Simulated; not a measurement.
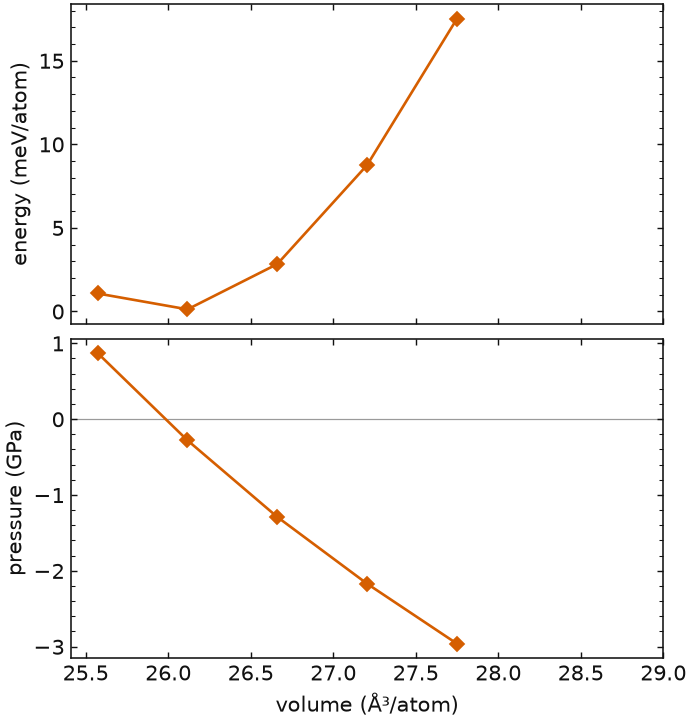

The picture above shows the energy and pressure against volume for Sn, space group Im-3m (No. 229).

Structure:
```cif
data_structure
_symmetry_space_group_name_H-M 'P 1'
_symmetry_Int_Tables_number 1
_cell_length_a 3.2816
_cell_length_b 3.2816
_cell_length_c 3.2816
_cell_angle_alpha 109.471
_cell_angle_beta 109.471
_cell_angle_gamma 109.471
_cell_volume 27.20
loop_
_atom_site_label
_atom_site_type_symbol
_atom_site_fract_x
_atom_site_fract_y
_atom_site_fract_z
_atom_site_occupancy
Sn1 Sn 0.00000 0.00000 0.00000 1
```

Method: all-electron LAPW DFT, no spin polarisation; energies at scaled volumes of the given cell, shape and fractions fixed, counted from the fit's minimum, third-order Birch-Murnaghan fit. Level: PBEsol.

k mesh 10×10×10; occupations Fermi–Dirac; smearing width 0.05 eV; potentials all electron LAPW, scalar relativistic; program settings basis error eV/atom 0.001.

The points at volume 28.29 Å³/atom and 28.84 Å³/atom are left out of the plot. What values does the calculation give there?

| volume (Å³/atom) | energy (meV/atom) | pressure (GPa) |
| --- | --- | --- |
| 28.29 | 28.77 | −3.66 |
| 28.84 | 42.24 | −4.29 |

The PBEsol equation of state behind this took 15 s of wall time on one thread of Intel Xeon Platinum 8559C (Emerald Rapids). The host was shared, and the program was a development build.
